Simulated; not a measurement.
Geometry relaxation of Ga$_{2}$As$_{2}$H (part 1 of 3)

- system: Ga$_{2}$As$_{2}$H (slab, 5 atoms in the cell)
- method: DFT PBE, scalar-relativistic, plane waves, PAW, PAW set soft_1, spin-polarised

The structure derives from an entry of the Crystallography Open Database. The input holds or restrains some coordinates. Figures and captions count atoms from 1; the log counts them from 0 in places.

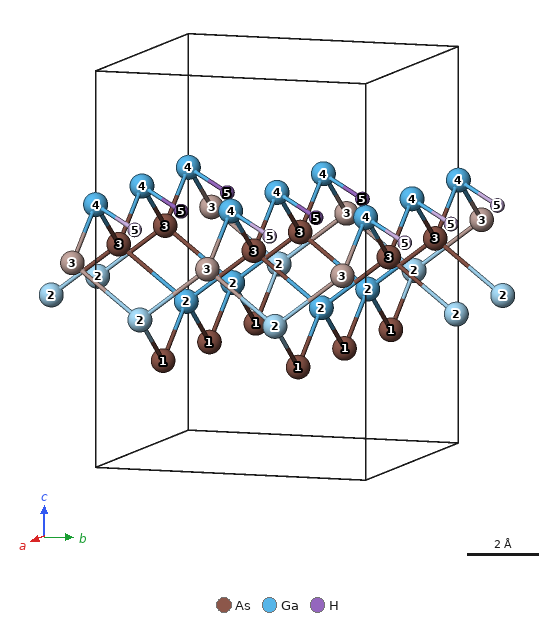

The input geometry (ball-and-stick view of the 2 × 2 repeat of the cell, with the vacuum cut short, seen slightly off an axis; neighbours outside the cell are drawn fainter; atoms are numbered from 1 in the order of the input). An atom can appear more than once, as a periodic image.

**Summary**

- outcome: converged under the restraints of the input
- electrons treated: 57
- free energy: −17292.1847 eV
- work function, top face: 4.59 eV
- work function, bottom face: 5.73 eV
- Fermi energy: −1.556 eV
- gap on the k-point mesh: none (metallic)
- net moment of the cell: 0.10 μB
- integrated absolute moment: 0.11 μB
- final volume: 328.35 Å³
- work function (upper face): 4.59 eV
- largest force (length of the vector) at the end, held atoms and coordinates included: 1.525 eV/Å
- hardware: 2 threads of Arm Neoverse V2, 24 GiB of memory available, shared host
- wall time: 6.4 min (CPU time 13 min)
- peak memory: 0.81 GiB

**Notes**

Warnings of the run: starting moments were lost or changed; the exchange-correlation potential is rough where the density is thin.

**Input file**
```yaml
crystal:
  lattice:
    - [4.0629609257, 0.0, 0.0]
    - [0.0, 4.0629609257, 0.0]
    - [0.0, 0.0, 19.890498656]
  atoms:
    - { symbol: As, position: [0.0, 0.5, 0.2011010417] }
    - { symbol: Ga, position: [0.5, 0.5, 0.2733201266] }
    - { symbol: As, position: [0.5, 0.0, 0.351101968] }
    - { symbol: Ga, position: [0.0, 0.0, 0.4218345051] }
    - { symbol: H, position: [0.25, 0.375, 0.3955439959], spin: 1.0 }
basis:
  ecutwfc: 420
kpoints:
  mp_grid: { grid: [7, 7, 1] }
hamiltonian:
  xc: pbe
  pseudopotentials: { kind: paw, paw: { folder: soft_1 } }
scf:
  occupations: { method: gaussian, width: 0.05 }
output:
  forces: true
  eigenvalues: true
  populations: true
  write_density: true
  write_potential: true
  elf: true
  volumetric_format: npy
magnetization:
  spin_polarized: true
relax:
  adjacent_minimum: "off"
  f_tol: 0.025
  max_steps: 16
  constraints: [{ sites: [0, 1, 2, 3] }, { sites: [4], fix: xy }]
efield:
  axis: 3
  dipole_correction: true
  ramp_width: 0.04
```

Launch command:
```bash
dft run input.yaml --threads 2 --pin off --max-ram 6144MiB --backend cpu --events-out ev --progress --plain --runs-dir out
```

**What the program printed**
```
Engine: dft, aarch64-unknown-linux-gnu
Pseudopotentials: kind: paw
Pseudopotential: As, paw, valence charge 15, recommended cutoff 420 eV (normal), [file]
Pseudopotential: Ga, paw, valence charge 13, recommended cutoff 420 eV (normal), [file]
Pseudopotential: H, paw, valence charge 1, recommended cutoff 420 eV (normal), [file]
Functional definition: PBE
  parameter kappa = 0.804
  parameter beta = 0.06672455060314922
  exchange = pbe_x(kappa = kappa, mu = beta*pi^2/3)
  correlation = pbe_c(beta = beta)
Crystal: 5 atoms, lattice volume = 328.345 Å³
Basis set: ecut = 420 eV, 6467 PW (Γ), exchange–correlation on 60×60×270 points (8 copies of the dense FFT grid, shifted against one another)
Bands: 35, of which v1, the nominal top of the filled ones, is band 29 counted from 1 (28 counted from 0)
Symmetry: 1 space group operations
k-points: 25 of 49 (time reversal used)
Non-local potential: As, projectors of the file, l = 0: 2, l = 1: 2, l = 2: 3, l = 3: 1
Non-local potential: Ga, projectors of the file, l = 0: 2, l = 1: 2, l = 2: 3, l = 3: 1
Non-local potential: H, projectors of the file, l = 0: 2, l = 1: 1
PAW form: soft (Blöchl's): semilocal exchange-correlation on the pseudo side does not see the compensation charge
PAW one-centre angular grid: As, 590 points (default); XC on 64 Gauss nodes
PAW one-centre angular grid: Ga, 590 points (default); XC on 64 Gauss nodes
PAW one-centre angular grid: H, 110 points (default); XC on 64 Gauss nodes
Initial density: superposition of atomic densities (neutral atoms: chi_scale 0, normalization atom)
Starting moments: Σ|m| = 1 μB on 1 of 5 sites
Initial wavefunctions: pseudopotential atomic-orbital guess
Functional: x = pbe(κ = 0.804, μ = 0.2195149727645171), c = pbe(β = 0.06672455060314922)
SCF iter   1: F=—  HF=-17291.350655 eV  |F-HF|=—  |Δ(HF+E_count)|=         —  Δρ=1.13e-2 (↑9.26e-3 ↓1.13e-2)  dr2=2.80e0  dr2_m=8.38e-2  M=0.527 μB ∫|m|=0.633 μB  β_m=0.30  ethr=3.10e-3  p=0.000 e·Å  D=2.22e-6 V/Å  ΔV_dip=-0.00 eV  dr2_dipole=7.22e-1  V_vac-E_F(+/−)=5.68/5.68 eV  ⟨swp⟩=7.5  Hψ=7644  notcnv=0  defer=6
efield: sawtooth ramp at fractional position 0.7915 (placed from the atoms, in the widest stretch of the axis that holds none; the zero of the levels goes with the place), width 0.0400; the density the first Hamiltonian is built on has a dipole p = 0.000 e·Å; the dipole correction subtracts the counter field D = 2.22e-6 V/Å, which shifts the + side's vacuum level by -0.00 eV against the − side's; the planar-averaged density in the ramp window peaks in size at 3.6e-6 e/Å³
preconditioner: auto → LDOS  [metal: Δε(μ)=0.014 eV  Ē_g=13.096 eV  σ=0.050 eV  W_gap=0.16  n_scr=48 (ndim 8)  ℏωp=12.5 eV  f_vac=0.613  D(μ)=2.08/eV (n_scr^D=6)]
spin=Collinear: LDOS preconditioning applied to the charge; magnetization (m = ρ↑ − ρ↓) channel mixes plain (no charge-response kernel on spin).
SCF iter   2: F=—  HF=-17291.437482 eV  |F-HF|=—  |Δ(HF+E_count)|=   8.68e-2  Δρ=9.77e-3 (↑6.66e-3 ↓9.77e-3)  dr2=1.44e0  dr2_m=6.82e-2  M=0.473 μB ∫|m|=0.561 μB  β_m=0.30  ethr=3.10e-3  p=0.023 e·Å  D=1.24e-2 V/Å  ΔV_dip=-0.25 eV  dr2_dipole=3.00e-1  V_vac-E_F(+/−)=5.41/5.66 eV  ⟨swp⟩=2.0  Hψ=2436  notcnv=0  defer=80  κ⁻¹=1.0e0(r=1)
preconditioner: auto → Resta (q_TF=auto, 2.038 Å⁻¹)  ε∞=1.9  [insulator: Δε(μ)=0.077 eV  Ē_g=13.212 eV  σ=0.050 eV  W_gap=0.52  n_scr=48 (ndim 8)  ℏωp=12.5 eV  f_vac=0.616  D(μ)=1.70/eV (n_scr^D=6)  ε∞_Penn≈1.9  vacuum switching on, ρ_ref=1.3e-2 e/Å³]
spin=Collinear: Resta preconditioning applied to the charge; magnetization (m = ρ↑ − ρ↓) channel mixes plain (no charge-response kernel on spin).
SCF iter   3: F=—  HF=-17291.395610 eV  |F-HF|=—  |Δ(HF+E_count)|=   4.19e-2  Δρ=5.38e-3 (↑5.20e-3 ↓5.38e-3)  dr2=5.59e-2  dr2_m=7.34e-2  M=0.296 μB ∫|m|=0.376 μB  β_m=0.30  ethr=2.53e-3  p=0.082 e·Å  D=4.51e-2 V/Å  ΔV_dip=-0.90 eV  dr2_dipole=2.22e-3  V_vac-E_F(+/−)=4.51/5.41 eV  ⟨swp⟩=3.1  Hψ=2273  notcnv=0  defer=81  κ⁻¹=6.1e-2(r=2)
SCF iter   4: F=—  HF=-17291.464168 eV  |F-HF|=—  |Δ(HF+E_count)|=   6.86e-2  Δρ=4.64e-3 (↑3.84e-3 ↓4.64e-3)  dr2=2.08e-2  dr2_m=4.84e-2  M=0.304 μB ∫|m|=0.358 μB  β_m=0.30  ethr=9.80e-5  p=0.075 e·Å  D=4.12e-2 V/Å  ΔV_dip=-0.82 eV  dr2_dipole=5.82e-4  V_vac-E_F(+/−)=4.56/5.38 eV  ⟨swp⟩=2.4  Hψ=2480  notcnv=0  defer=86  κ⁻¹=2.5e-3(r=3)
SCF iter   5: F=—  HF=-17291.511761 eV  |F-HF|=—  |Δ(HF+E_count)|=   4.76e-2  Δρ=3.56e-3 (↑3.56e-3 ↓3.39e-3)  dr2=2.26e-3  dr2_m=3.59e-2  M=0.275 μB ∫|m|=0.317 μB  β_m=0.30  ethr=3.64e-5  p=0.080 e·Å  D=4.42e-2 V/Å  ΔV_dip=-0.88 eV  dr2_dipole=4.76e-5  V_vac-E_F(+/−)=4.44/5.32 eV  ⟨swp⟩=2.2  Hψ=2810  notcnv=0  defer=89  κ⁻¹=9.0e-4(r=4)
SCF iter   6: F=—  HF=-17291.541817 eV  |F-HF|=—  |Δ(HF+E_count)|=   3.01e-2  Δρ=2.93e-3 (↑2.93e-3 ↓2.90e-3)  dr2=6.86e-4  dr2_m=2.53e-2  M=0.253 μB ∫|m|=0.287 μB  β_m=0.30  ethr=3.97e-6  p=0.080 e·Å  D=4.42e-2 V/Å  ΔV_dip=-0.88 eV  dr2_dipole=1.87e-6  V_vac-E_F(+/−)=4.43/5.30 eV  ⟨swp⟩=2.2  Hψ=2250  notcnv=0  defer=89  κ⁻¹=2.6e-4(r=5)
SCF iter   7: F=—  HF=-17291.562615 eV  |F-HF|=—  |Δ(HF+E_count)|=   2.08e-2  Δρ=2.47e-3 (↑2.44e-3 ↓2.47e-3)  dr2=2.43e-4  dr2_m=1.81e-2  M=0.229 μB ∫|m|=0.256 μB  β_m=0.30  ethr=1.20e-6  p=0.081 e·Å  D=4.45e-2 V/Å  ΔV_dip=-0.89 eV  dr2_dipole=4.17e-7  V_vac-E_F(+/−)=4.42/5.30 eV  ⟨swp⟩=2.5  Hψ=2776  notcnv=0  defer=89  κ⁻¹=1.1e-5(r=6)
SCF iter   8: F=—  HF=-17291.577069 eV  |F-HF|=—  |Δ(HF+E_count)|=   1.45e-2  Δρ=2.11e-3 (↑2.11e-3 ↓2.07e-3)  dr2=6.28e-5  dr2_m=1.31e-2  M=0.207 μB ∫|m|=0.230 μB  β_m=0.79  ethr=4.26e-7  p=0.082 e·Å  D=4.50e-2 V/Å  ΔV_dip=-0.90 eV  dr2_dipole=8.17e-7  V_vac-E_F(+/−)=4.41/5.30 eV  ⟨swp⟩=3.0  Hψ=2604  notcnv=0  defer=89
Mixer restart at iter 8: flushing history
spin-set hold released at iteration 8 (site moments contracting): the magnetisation degrees of freedom join the quasi-Newton model from the next iteration; the mixer history was flushed
SCF iter   9: F=—  HF=-17291.599351 eV  |F-HF|=—  |Δ(HF+E_count)|=   2.23e-2  Δρ=1.24e-3 (↑1.23e-3 ↓1.24e-3)  dr2=6.41e-4  dr2_m=4.53e-3  M=0.166 μB ∫|m|=0.182 μB  β_m=1.20  ethr=1.10e-7  p=0.082 e·Å  D=4.52e-2 V/Å  ΔV_dip=-0.90 eV  dr2_dipole=1.67e-4  V_vac-E_F(+/−)=4.41/5.31 eV  ⟨swp⟩=4.1  Hψ=3424  notcnv=0  defer=89  κ⁻¹=1.0e0(r=1)
density mixer auto → broyden: no gap read (density of states about μ 0.89 of a free-electron gas's, 48 screened modes)
SCF iter  10: F=—  HF=-17291.611410 eV  |F-HF|=—  |Δ(HF+E_count)|=   1.21e-2  Δρ=3.91e-4 (↑3.91e-4 ↓2.99e-4)  dr2=1.24e-2  dr2_m=1.88e-4  M=0.164 μB ∫|m|=0.173 μB  β_m=1.20  ethr=1.10e-7  p=0.090 e·Å  D=4.95e-2 V/Å  ΔV_dip=-0.98 eV  dr2_dipole=4.82e-3  V_vac-E_F(+/−)=4.38/5.36 eV  ⟨swp⟩=4.7  Hψ=4231  notcnv=0  defer=88  κ⁻¹=1.0e-1(r=2)
SCF iter  11: F=—  HF=-17291.611632 eV  |F-HF|=—  |Δ(HF+E_count)|=   2.22e-4  Δρ=3.62e-4 (↑2.23e-4 ↓3.62e-4)  dr2=3.83e-4  dr2_m=2.34e-4  M=0.182 μB ∫|m|=0.193 μB  β_m=1.04  ethr=1.10e-7  p=0.084 e·Å  D=4.65e-2 V/Å  ΔV_dip=-0.92 eV  dr2_dipole=3.98e-5  V_vac-E_F(+/−)=4.41/5.33 eV  ⟨swp⟩=3.1  Hψ=3075  notcnv=0  defer=87  κ⁻¹=3.5e-3(r=3)
SCF iter  12: F=—  HF=-17291.612745 eV  |F-HF|=—  |Δ(HF+E_count)|=   1.11e-3  Δρ=3.65e-4 (↑2.36e-4 ↓3.65e-4)  dr2=2.80e-4  dr2_m=2.57e-4  M=0.219 μB ∫|m|=0.231 μB  β_m=1.20  ethr=1.10e-7  p=0.085 e·Å  D=4.67e-2 V/Å  ΔV_dip=-0.93 eV  dr2_dipole=4.87e-5  V_vac-E_F(+/−)=4.40/5.33 eV  ⟨swp⟩=2.1  Hψ=2654  notcnv=0  defer=87  κ⁻¹=9.6e-4(r=4)
SCF iter  13: F=—  HF=-17291.614687 eV  |F-HF|=—  |Δ(HF+E_count)|=   1.94e-3  Δρ=3.58e-4 (↑2.06e-4 ↓3.58e-4)  dr2=7.12e-4  dr2_m=2.15e-4  M=0.284 μB ∫|m|=0.301 μB  β_m=1.20  ethr=1.10e-7  p=0.085 e·Å  D=4.71e-2 V/Å  ΔV_dip=-0.94 eV  dr2_dipole=2.05e-4  V_vac-E_F(+/−)=4.39/5.33 eV  ⟨swp⟩=3.0  Hψ=2904  notcnv=0  defer=89  κ⁻¹=3.1e-4(r=5)
SCF iter  14: F=—  HF=-17291.615841 eV  |F-HF|=—  |Δ(HF+E_count)|=   1.15e-3  Δρ=2.07e-4 (↑1.10e-4 ↓2.07e-4)  dr2=3.76e-4  dr2_m=5.28e-5  M=0.332 μB ∫|m|=0.354 μB  β_m=1.20  ethr=1.10e-7  p=0.087 e·Å  D=4.79e-2 V/Å  ΔV_dip=-0.95 eV  dr2_dipole=8.72e-5  V_vac-E_F(+/−)=4.39/5.34 eV  ⟨swp⟩=3.0  Hψ=2994  notcnv=0  defer=89  κ⁻¹=1.9e-4(r=6)
SCF iter  15: F=—  HF=-17291.615532 eV  |F-HF|=—  |Δ(HF+E_count)|=   3.09e-4  Δρ=2.11e-4 (↑1.40e-4 ↓2.11e-4)  dr2=9.11e-5  dr2_m=8.73e-5  M=0.320 μB ∫|m|=0.340 μB  β_m=1.20  ethr=1.10e-7  p=0.087 e·Å  D=4.79e-2 V/Å  ΔV_dip=-0.95 eV  dr2_dipole=1.54e-5  V_vac-E_F(+/−)=4.39/5.34 eV  ⟨swp⟩=2.0  Hψ=2610  notcnv=0  defer=89  κ⁻¹=6.7e-5(r=7)
SCF iter  16: F=—  HF=-17291.615979 eV  |F-HF|=—  |Δ(HF+E_count)|=   4.47e-4  Δρ=5.02e-5 (↑4.30e-5 ↓5.02e-5)  dr2=1.93e-5  dr2_m=5.42e-6  M=0.359 μB ∫|m|=0.383 μB  β_m=1.20  ethr=1.10e-7  p=0.088 e·Å  D=4.85e-2 V/Å  ΔV_dip=-0.97 eV  dr2_dipole=7.14e-6  V_vac-E_F(+/−)=4.38/5.34 eV  ⟨swp⟩=3.0  Hψ=3129  notcnv=0  defer=89  κ⁻¹=2.8e-5(r=8)
SCF iter  17: F=—  HF=-17291.616009 eV  |F-HF|=—  |Δ(HF+E_count)|=   3.00e-5  Δρ=2.30e-5 (↑2.27e-5 ↓2.30e-5)  dr2=1.35e-6  dr2_m=1.26e-6  M=0.354 μB ∫|m|=0.378 μB  β_m=1.20  ethr=2.74e-8  p=0.088 e·Å  D=4.84e-2 V/Å  ΔV_dip=-0.96 eV  dr2_dipole=7.60e-8  V_vac-E_F(+/−)=4.38/5.34 eV  ⟨swp⟩=20.0  Hψ=16154  notcnv=0  κ⁻¹=2.1e-5(r=8)
SCF iter  18: F=—  HF=-17291.616021 eV  |F-HF|=—  |Δ(HF+E_count)|=   1.19e-5  Δρ=1.68e-5 (↑1.00e-5 ↓1.68e-5)  dr2=2.32e-6  dr2_m=4.24e-7  M=0.348 μB ∫|m|=0.372 μB  β_m=1.20  ethr=2.36e-9  p=0.087 e·Å  D=4.82e-2 V/Å  ΔV_dip=-0.96 eV  dr2_dipole=6.91e-7  V_vac-E_F(+/−)=4.38/5.34 eV  ⟨swp⟩=12.6  Hψ=15638  notcnv=0  κ⁻¹=6.2e-6(r=8)
SCF iter  19: F=—  HF=-17291.616024 eV  |F-HF|=—  |Δ(HF+E_count)|=   3.08e-6  Δρ=4.61e-6 (↑3.29e-6 ↓4.61e-6)  dr2=2.16e-7  dr2_m=2.53e-8  M=0.350 μB ∫|m|=0.374 μB  β_m=1.20  ethr=2.36e-9  p=0.088 e·Å  D=4.83e-2 V/Å  ΔV_dip=-0.96 eV  dr2_dipole=5.07e-8  V_vac-E_F(+/−)=4.38/5.34 eV  ⟨swp⟩=12.2  Hψ=13838  notcnv=0  κ⁻¹=9.3e-5(r=8)
SCF iter  20: F=-17291.616024 eV  HF=-17291.616024 eV  |F-HF|=1.29e-8  |Δ(HF+E_count)|=   1.96e-7  Δρ=2.08e-6 (↑1.37e-6 ↓2.08e-6)  dr2=1.80e-8  dr2_m=5.67e-9  M=0.350 μB ∫|m|=0.374 μB  ethr=3.79e-10  p=0.088 e·Å  D=4.83e-2 V/Å  ΔV_dip=-0.96 eV  dr2_dipole=2.08e-9  V_vac-E_F(+/−)=4.38/5.34 eV  ⟨swp⟩=8.8  Hψ=10519  notcnv=0
SCF 1 converged in 20 iterations: F = -17291.616024 eV  dr2 = 1.80e-8
  greatest PAW one-centre occupation: 0.999 electrons in one spin orbital (limit 2), on the As atom at site 2 (counted from 0), in its partial waves of l = 2
relax step   1: F+E_penalty+E_count = -17291.61602434 eV  Δ(F+E_penalty+E_count) = +0.000e0 eV  max|allowed force component| = 4.809e-1 eV/Å  Δτ_max = 0.0000 Å  (20 SCF iters, dr2 threshold 1.56e-5 eV, accepted)
Initial density: handed on by an earlier stage of this run
Starting moments: Σ|m| = 1 μB on 1 of 5 sites; this step starts from the density that it was given
Initial wavefunctions: those handed on with the density
iter 1 solved again at ethr=7.45e-5 eV; its pass at ethr=3.10e-3 eV (dr2=4.25e-2 eV) is discarded
```
